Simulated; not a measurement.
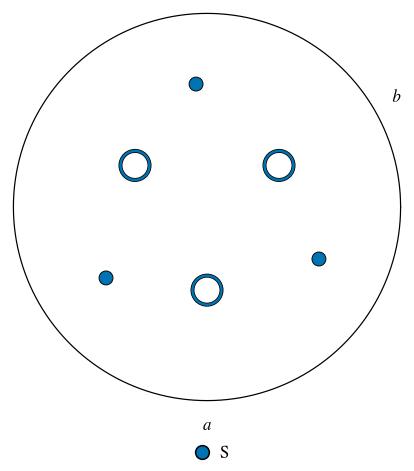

Directions from one indium atom at (2/3, 1/3, 0.189) to its bonded neighbours, in stereographic projection down c (filled: above the plane of the page or in it, open: below). Crystal: In2S3, the geometry relaxed with DFT PBEsol, scalar-relativistic, plane waves, PAW. All values are computed from the atomic coordinates in the standard setting (tolerance 0.002 Å).

Neighbours are counted up to 3.01 Å for S.

```yaml
crystal:
  lattice:
    - [6.57351, 0.00000, 0.00000]
    - [-3.28676, 5.69283, 0.00000]
    - [0.00000, 0.00000, 17.60762]
  atoms:
    - { symbol: In, position: [0.66667, 0.33333, 0.18868] }
    - { symbol: In, position: [0.33333, 0.66667, 0.31132] }
    - { symbol: In, position: [0.66667, 0.33333, 0.47798] }
    - { symbol: In, position: [0.00000, 0.00000, 0.35535] }
    - { symbol: S, position: [0.63052, 0.66667, 0.41667] }
    - { symbol: S, position: [0.33333, 0.96385, 0.41667] }
    - { symbol: S, position: [0.03615, 0.36948, 0.41667] }
    - { symbol: S, position: [0.70281, 0.00000, 0.25000] }
    - { symbol: S, position: [0.00000, 0.70281, 0.25000] }
    - { symbol: S, position: [0.29719, 0.29719, 0.25000] }
    - { symbol: In, position: [0.33333, 0.66667, 0.52202] }
    - { symbol: In, position: [0.00000, 0.00000, 0.64465] }
    - { symbol: In, position: [0.33333, 0.66667, 0.81132] }
    - { symbol: In, position: [0.66667, 0.33333, 0.68868] }
    - { symbol: S, position: [0.29719, 0.00000, 0.75000] }
    - { symbol: S, position: [0.00000, 0.29719, 0.75000] }
    - { symbol: S, position: [0.70281, 0.70281, 0.75000] }
    - { symbol: S, position: [0.36948, 0.33333, 0.58333] }
    - { symbol: S, position: [0.66667, 0.03615, 0.58333] }
    - { symbol: S, position: [0.96385, 0.63052, 0.58333] }
    - { symbol: In, position: [0.00000, 0.00000, 0.85535] }
    - { symbol: In, position: [0.66667, 0.33333, 0.97798] }
    - { symbol: In, position: [0.00000, 0.00000, 0.14465] }
    - { symbol: In, position: [0.33333, 0.66667, 0.02202] }
    - { symbol: S, position: [0.96385, 0.33333, 0.08333] }
    - { symbol: S, position: [0.66667, 0.63052, 0.08333] }
    - { symbol: S, position: [0.36948, 0.03615, 0.08333] }
    - { symbol: S, position: [0.03615, 0.66667, 0.91667] }
    - { symbol: S, position: [0.33333, 0.36948, 0.91667] }
    - { symbol: S, position: [0.63052, 0.96385, 0.91667] }
```

**How many neighbours are there, and at what angles?**

6: 3 S at 2.56 Å, 3 S at 2.69 Å. Angles between bonds: 78° (3×), 85° (3×), 91° (3×), 103° (3×), 161° (3×).

**What is the site's symmetry in the crystal?**

Point group 3 (C3), order 3: one threefold axis. In No. 167, R-3c, hexagonal axes this is Wyckoff position 12c.

Cost: the PBEsol cell relaxation behind this (10 atoms in its input) took 68 s of wall time on 2 threads of Arm Neoverse V1, with a peak memory of 0.63 GiB. The command was `dft run input.yaml --threads 2 --pin off --max-ram 7168MiB --backend cpu --events-out ev --progress --plain --runs-dir out`. The host was shared, so the time is rough. The program was a development build.
